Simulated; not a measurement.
# KCl: single-point calculation (part 2 of 2)

KCl (slab, 24 atoms in the cell); DFT PBE+D3(BJ), scalar-relativistic, plane waves, PAW, no spin polarisation; cutoff 420 eV, 2×2×1 k-mesh, Gaussian smearing of 0.05 eV. The structure derives from an entry of the Crystallography Open Database. It belongs to a series of runs on one base structure; here: the slab at its places in the relaxed adsorbed structure.

Geometry of the input (Å; fractional positions):
```
8.8578  0.0000  0.0000
0.0000  8.8578  0.0000
0.0000  0.0000  25.0898
K  0.2500  0.2500  0.3189
K  0.2500  0.7500  0.3189
K  0.7500  0.2500  0.3189
K  0.7500  0.7500  0.3189
Cl 0.5000  0.5000  0.3189
Cl 0.5000  0.0000  0.3189
Cl 0.0000  0.5000  0.3189
Cl 0.0000  0.0000  0.3189
K  0.5012  0.5013  0.4439
K  0.5013  0.0031  0.4438
K  0.0020  0.5031  0.4435
K  0.0020  0.0013  0.4435
Cl 0.7505  0.7522  0.4435
Cl 0.7520  0.2522  0.4433
Cl 0.2529  0.7522  0.4439
Cl 0.2513  0.2522  0.4439
K  0.7550  0.7536  0.5685
K  0.7597  0.2536  0.5671
K  0.2520  0.7536  0.5690
K  0.2401  0.2535  0.5700
Cl 0.0011  0.0002  0.5679
Cl 0.0012  0.5070  0.5678
Cl 0.5063  0.0026  0.5693
Cl 0.5063  0.5047  0.5694
```

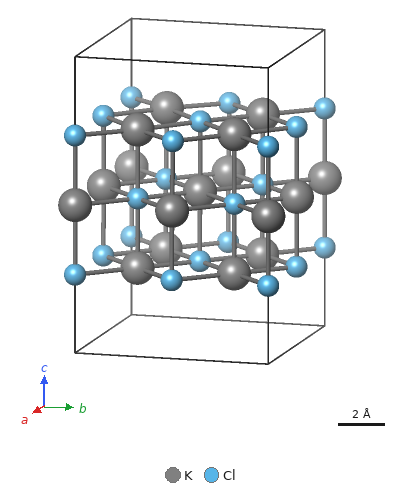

Fig. 1: The input geometry (ball-and-stick view of the cell of the calculation, with the vacuum cut short, seen slightly off an axis).

The program's output, continued:
```
  k-point 0: bands = ["-31.0385", "-30.9408", "-30.9303", "-30.9266", "-30.9195", "-30.9150", "-30.9148", "-30.8412", "-30.5974", "-30.5935", "-30.5619", "-30.5582", "-15.7861", "-15.7693", "-15.7135", "-15.7102", "-15.6457", "-15.6435", "-15.6377", "-15.5809", "-15.4480", "-15.3963", "-15.3765", "-15.3303", "-14.5692", "-14.5115", "-14.5061", "-14.4960", "-14.4799", "-14.4628", "-14.4626", "-14.4537", "-14.4391", "-14.4295", "-14.4228", "-14.4192", "-14.3910", "-14.3901", "-14.3885", "-14.3706", "-14.3696", "-14.3495", "-14.3447", "-14.3367", "-14.1994", "-14.1993", "-14.1587", "-14.1570", "-14.1248", "-14.1236", "-14.0930", "-14.0835", "-14.0613", "-14.0532", "-14.0324", "-14.0230", "-13.9650", "-13.9641", "-13.8768", "-13.8747", "-4.4138", "-4.4131", "-4.3901", "-4.3843", "-4.2406", "-4.2323", "-4.1159", "-4.0592", "-4.0478", "-3.8763", "-3.8723", "-3.8611", "-3.8548", "-3.8135", "-3.8105", "-3.8061", "-3.7930", "-3.7652", "-3.7505", "-3.7472", "-3.7095", "-3.6979", "-3.6976", "-3.6683", "-3.6551", "-3.6508", "-3.6449", "-3.6417", "-3.6334", "-3.6150", "-3.5235", "-3.4925", "-3.4877", "-3.4736", "-3.4379", "-3.4127", "1.5132", "1.8034", "2.6191", "3.1002", "3.2063", "3.2377", "3.3509", "3.3583", "3.4262", "3.4312", "3.4480", "3.4495", "3.6909", "3.6996", "3.7139", "3.7413", "3.7473", "4.1663", "4.1844", "4.2208", "4.2246", "4.2312", "4.2510", "4.4357"]
  k-point 1: bands = ["-31.0384", "-30.9409", "-30.9288", "-30.9280", "-30.9186", "-30.9158", "-30.9148", "-30.8412", "-30.5960", "-30.5949", "-30.5605", "-30.5596", "-15.7257", "-15.7070", "-15.6974", "-15.6753", "-15.6686", "-15.6649", "-15.5506", "-15.5502", "-15.5345", "-15.5341", "-15.4295", "-15.4279", "-14.5695", "-14.4967", "-14.4874", "-14.4796", "-14.4615", "-14.4542", "-14.4420", "-14.4226", "-14.4168", "-14.4163", "-14.4058", "-14.3975", "-14.3813", "-14.3797", "-14.3689", "-14.3563", "-14.3253", "-14.2989", "-14.2948", "-14.2892", "-14.2687", "-14.2600", "-14.2335", "-14.2134", "-14.1122", "-14.1113", "-14.0773", "-14.0760", "-14.0219", "-14.0209", "-14.0018", "-13.9998", "-13.9893", "-13.9884", "-13.9727", "-13.9698", "-4.2380", "-4.2231", "-4.1816", "-4.1807", "-4.1674", "-4.1598", "-4.1187", "-4.1062", "-4.1031", "-4.0960", "-3.9394", "-3.9124", "-3.8357", "-3.8316", "-3.8303", "-3.8153", "-3.7972", "-3.7796", "-3.7727", "-3.7721", "-3.7389", "-3.7202", "-3.7160", "-3.7149", "-3.6938", "-3.6912", "-3.6273", "-3.6229", "-3.5974", "-3.5953", "-3.5928", "-3.5897", "-3.5638", "-3.5531", "-3.5111", "-3.5071", "2.1620", "2.1775", "2.3131", "2.3256", "3.1920", "3.2036", "3.5696", "3.5875", "3.6047", "3.6098", "3.7207", "3.7334", "3.7881", "3.7928", "3.8259", "3.8592", "3.9334", "3.9450", "4.0804", "4.0982", "4.2329", "4.2528", "4.2771", "4.2841"]
  k-point 2: bands = ["-31.0385", "-30.9408", "-30.9300", "-30.9263", "-30.9198", "-30.9152", "-30.9148", "-30.8412", "-30.5973", "-30.5934", "-30.5620", "-30.5583", "-15.7224", "-15.7154", "-15.6895", "-15.6788", "-15.6684", "-15.6643", "-15.5516", "-15.5506", "-15.5349", "-15.5325", "-15.4391", "-15.4178", "-14.5695", "-14.4955", "-14.4949", "-14.4805", "-14.4645", "-14.4538", "-14.4422", "-14.4226", "-14.4215", "-14.4110", "-14.3998", "-14.3864", "-14.3853", "-14.3753", "-14.3562", "-14.3518", "-14.3393", "-14.3156", "-14.2946", "-14.2908", "-14.2668", "-14.2635", "-14.2298", "-14.2088", "-14.1253", "-14.0936", "-14.0908", "-14.0555", "-14.0245", "-14.0218", "-14.0186", "-13.9910", "-13.9898", "-13.9877", "-13.9852", "-13.9576", "-4.2344", "-4.2300", "-4.2226", "-4.1830", "-4.1591", "-4.1499", "-4.1264", "-4.1168", "-4.0954", "-4.0420", "-3.9384", "-3.8557", "-3.8548", "-3.8344", "-3.8134", "-3.8056", "-3.7925", "-3.7766", "-3.7707", "-3.7665", "-3.7601", "-3.7526", "-3.7298", "-3.7236", "-3.7130", "-3.6892", "-3.6585", "-3.6486", "-3.6150", "-3.6071", "-3.5859", "-3.5794", "-3.5739", "-3.5134", "-3.5112", "-3.4669", "2.1461", "2.1907", "2.3022", "2.3421", "3.1900", "3.2059", "3.5591", "3.5771", "3.5936", "3.6325", "3.7020", "3.7587", "3.7808", "3.7984", "3.8232", "3.8648", "3.9023", "3.9763", "4.0690", "4.1097", "4.2341", "4.2379", "4.2690", "4.2748"]
  k-point 3: bands = ["-31.0384", "-30.9408", "-30.9285", "-30.9278", "-30.9190", "-30.9161", "-30.9148", "-30.8413", "-30.5959", "-30.5948", "-30.5606", "-30.5597", "-15.7177", "-15.7043", "-15.7005", "-15.6812", "-15.6656", "-15.6621", "-15.5404", "-15.5401", "-15.5397", "-15.5394", "-15.4265", "-15.4248", "-14.5691", "-14.4960", "-14.4878", "-14.4844", "-14.4793", "-14.4548", "-14.4412", "-14.4336", "-14.4300", "-14.4265", "-14.4261", "-14.4256", "-14.4255", "-14.4201", "-14.3986", "-14.3553", "-14.2755", "-14.2699", "-14.2609", "-14.2607", "-14.2429", "-14.2378", "-14.2197", "-14.2189", "-14.1221", "-14.1217", "-14.1198", "-14.1193", "-14.0199", "-14.0184", "-13.9878", "-13.9870", "-13.9634", "-13.9625", "-13.9618", "-13.9581", "-4.1790", "-4.1772", "-4.1640", "-4.1610", "-4.1597", "-4.1514", "-4.1461", "-4.1456", "-3.9919", "-3.9738", "-3.9641", "-3.9617", "-3.8783", "-3.8775", "-3.8675", "-3.8667", "-3.8308", "-3.8287", "-3.8135", "-3.8028", "-3.7284", "-3.7256", "-3.6853", "-3.6800", "-3.6752", "-3.6750", "-3.6370", "-3.6356", "-3.6073", "-3.6047", "-3.5957", "-3.5882", "-3.5827", "-3.5806", "-3.5107", "-3.5064", "2.6084", "2.6440", "2.6722", "2.6770", "2.7481", "2.7628", "2.7917", "2.7976", "3.6653", "3.6820", "3.6863", "3.6974", "3.9743", "3.9932", "3.9957", "4.0082", "4.0330", "4.0418", "4.0605", "4.0707", "4.2342", "4.2549", "4.2575", "4.2761"]
```

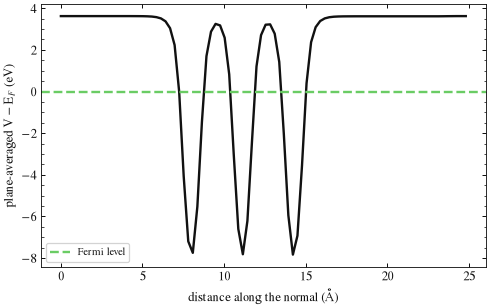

Fig. 2: Plane average of the electrostatic potential energy of an electron across the cell, from the Fermi level. The vacuum level lies 3.62 eV above the Fermi level.

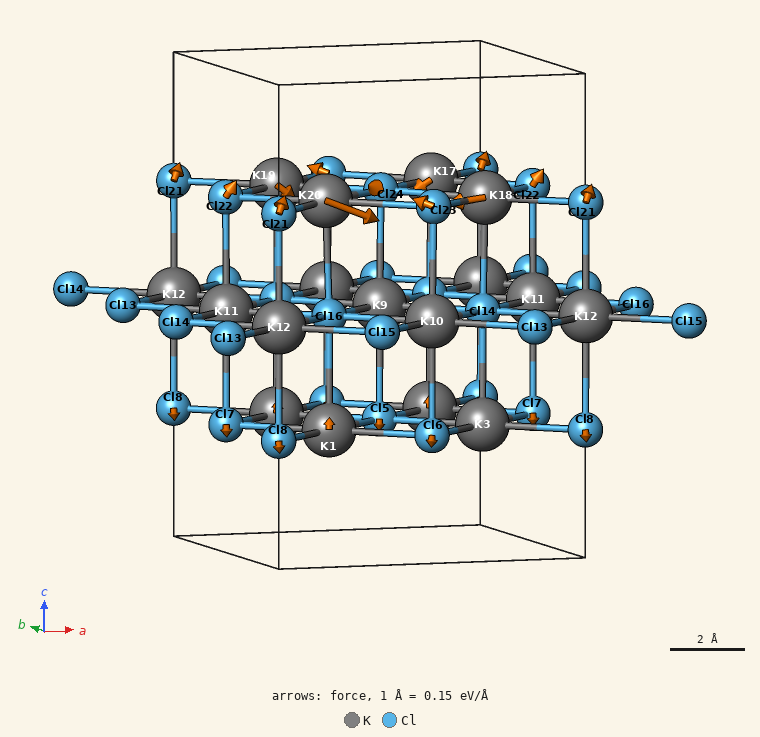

Fig. 3: Forces on the atoms as orange arrows (ball-and-stick view of the cell of the calculation, with the vacuum cut short, seen slightly off an axis; bonded neighbours outside the cell are drawn too; atoms are numbered from 1 in the order of the input). The largest act on K20 (0.25 eV/Å); K18 (0.16 eV/Å); K19 (0.11 eV/Å); K17 (0.10 eV/Å), among others. The geometry is not a stationary point of this energy.

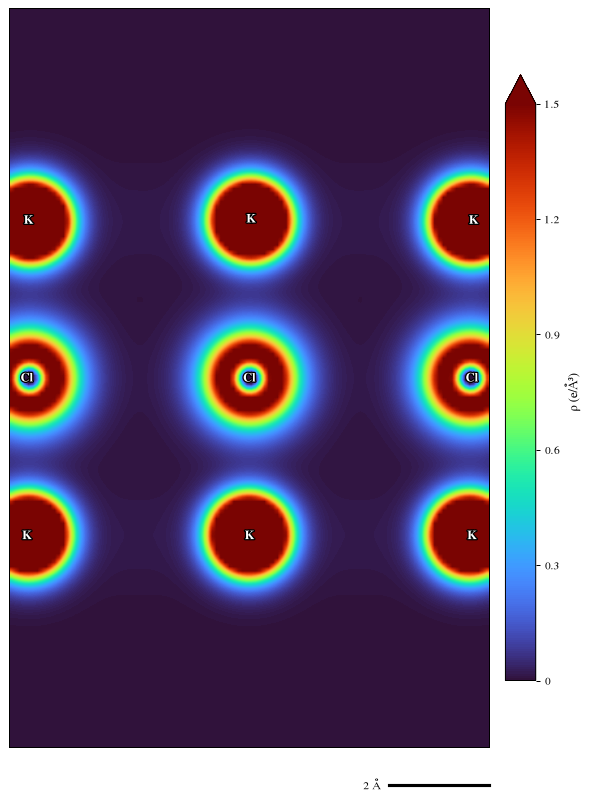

Fig. 4: Valence electron density on the (100) plane of the calculation cell, a cut from vacuum to vacuum. The section cuts through K and Cl sites. K–Cl (3.14 Å): the density is about 0.09 e/Å³ at the midpoint. K–Cl (3.17 Å): ρ is about 0.09 e/Å³ halfway. The density dies away to nearly zero in the vacuum. Core electrons are frozen (PAW), so the fields are smoothed inside the atomic spheres.

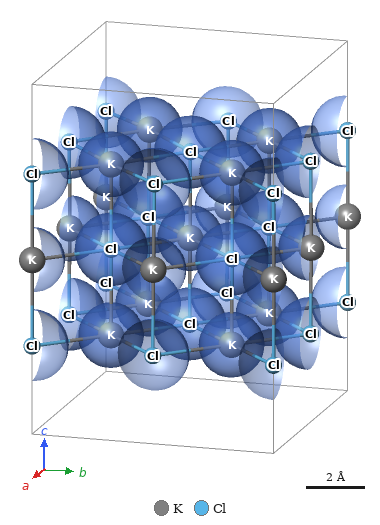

Fig. 5: Isosurface of the valence electron density at 0.2 e/Å³ (blue), seen slightly off an axis. Sticks mark near contacts. At this value the density breaks into separate islands; it holds about 85 % of the electrons treated as valence (semicore included). It is pinched off along the K–Cl (3.09 Å), K–Cl (3.13 Å), K–Cl (3.17 Å) and K–Cl (3.24 Å) contacts. On the grid the lowest density along these lines, outside the cores, is 0.1 e/Å³ (K–Cl, 3.09 Å), 0.09 e/Å³ (K–Cl, 3.13 Å), 0.08 e/Å³ (K–Cl, 3.17 Å) and 0.07 e/Å³ (K–Cl, 3.24 Å).

Run time: the PBE+D3(BJ) single point behind this (24 atoms in its input) needed 22 s of wall time on 4 threads of Arm Neoverse V1, with a peak memory of 4.4 GiB. Launch command: `dft run input.yaml --threads 4 --pin off --max-ram 10240MiB --backend cpu --events-out ev --progress --plain --runs-dir out`. The host was shared, and the program was a development build.
